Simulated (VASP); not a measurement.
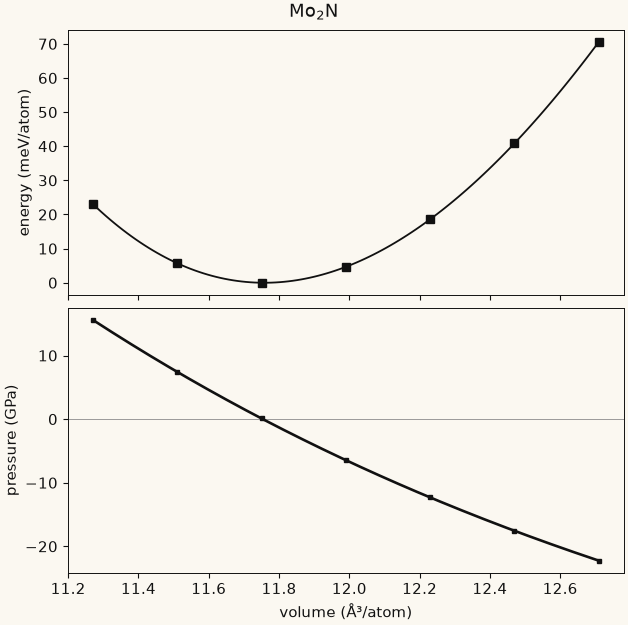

Figure. Energy and pressure against volume for Mo₂N, space group R-3m (No. 166).

A third-order Birch–Murnaghan fit gives V0 = 11.76 Å³/atom, B0 = 338 GPa and B′ = 4.5. The energy is 23.05 meV/atom at volume 11.27 Å³/atom and 70.47 meV/atom at 12.71 Å³/atom; the lowest computed point is at volume 11.75 Å³/atom (0.01 meV/atom), in a single well. The pressure falls from 15.58 GPa at volume 11.27 Å³/atom to −22.24 GPa at 12.71 Å³/atom, and changes sign near 11.75 Å³/atom.

Calculation (VASP 6.6.1): plane-wave DFT, no spin polarisation; energies at scaled volumes of the given cell, shape and fractions fixed, counted from the fit's minimum, third-order Birch-Murnaghan fit. Level: PBEsol.

k mesh 11×11×11; occupations Fermi–Dirac; smearing width 0.05 eV; potentials VASP PAW PBE potentials, recommended; wave cutoff 520 eV.

Cell as given: a = 5.272 Å, b = 5.272 Å, c = 5.272 Å, α = 31.72°, β = 31.72°, γ = 31.72°; 3 atoms.

Keep in mind: the atomic fractions, and in a volume scan the shape, are frozen while scaling, which makes layered, chain and framework solids too stiff.

Input file:
```
SYSTEM = Mo2N
PREC = Accurate
ENCUT = 520
EDIFF = 1E-7
ISMEAR = -1
SIGMA = 0.05
LREAL = .False.
LASPH = .True.
NELM = 80
ALGO = Normal
ISIF = 2
LWAVE = .False.
LCHARG = .True.
GGA = PS
LELF = .True.
LVHAR = .True.
NBANDS = 24
```

Run as:
```bash
cat potpaw_PBE.64/Mo_sv/POTCAR potpaw_PBE.64/N/POTCAR > POTCAR
mpirun -np 1 vasp_std > vasp.out
```

Wall times with 3 atoms in the input: PBEsol equation of state (7 runs), 2 to 15 min each; PBEsol single point, 2.4 min. They ran on one MPI rank of Intel Xeon 6975P-C (Granite Rapids). Each time covers all that its run computed. The hosts were shared, so the times are rough.
